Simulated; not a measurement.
Take the following structure.

```yaml
crystal:
  lattice:
    - [5.72791, 0.00000, 0.00000]
    - [0.00000, 5.72791, 0.00000]
    - [0.00000, 0.00000, 5.72791]
  atoms:
    - { symbol: Al, position: [0.00000, 0.00000, 0.00000] }
    - { symbol: As, position: [0.25000, 0.75000, 0.25000] }
    - { symbol: Al, position: [0.00000, 0.50000, 0.50000] }
    - { symbol: As, position: [0.25000, 0.25000, 0.75000] }
    - { symbol: Al, position: [0.50000, 0.00000, 0.50000] }
    - { symbol: As, position: [0.75000, 0.75000, 0.75000] }
    - { symbol: Al, position: [0.50000, 0.50000, 0.00000] }
    - { symbol: As, position: [0.75000, 0.25000, 0.25000] }
```

### Characterise the structure given above.

The formula is AlAs. The symmetry is that of F-43m (No. 216), on a face-centred cubic lattice. The structure is of the kind named zinc blende (sphalerite type). The cell has 8 atoms, namely 4 Al, 4 As. Al bonds to four As in a tetrahedral arrangement at 2.48 Å. Each As atom has four Al in a tetrahedral arrangement at 2.48 Å around it. The bonds build a three-dimensional framework.

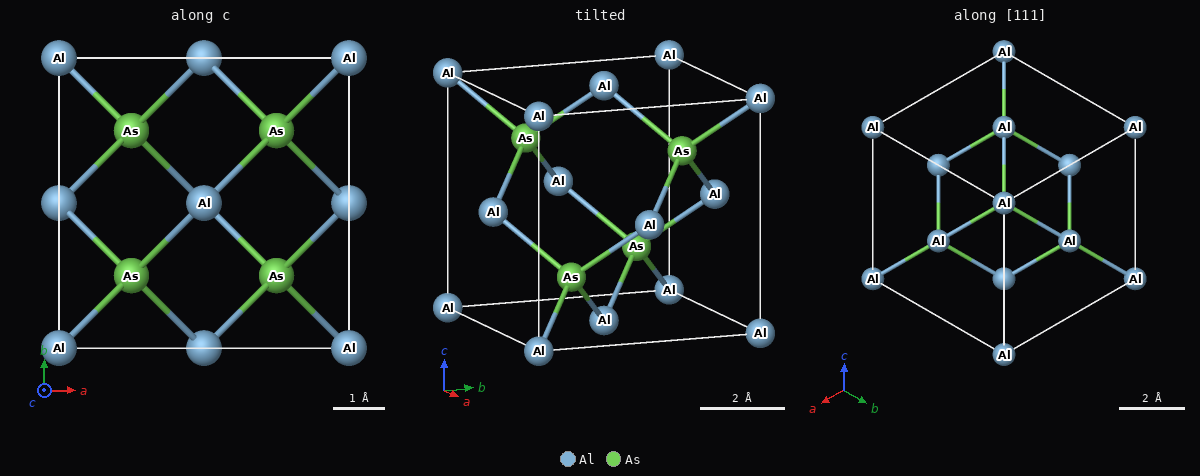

An orthographic ball-and-stick view of the structure, along the c axis, slightly off an axis and along [111]. The frame is the conventional unit cell; atoms at its boundary are shown with their periodic copies. Colours: aluminium light blue, arsenic green.

The structure comes from a structure listed in the Materials Project. Earlier steps of the study may have refined or changed the cell and positions. A calculation with the program used it as input.

Timing: a run of the PBE single point behind this (32 atoms in its input) took 13 s of wall time on 4 threads of Arm Neoverse V1, with a peak memory of 1.5 GiB. The command was `dft run input.yaml --threads 4 --pin off --max-ram 6144MiB --backend cpu --events-out ev --progress --plain --runs-dir out`. The host was shared, and the program was a development build.
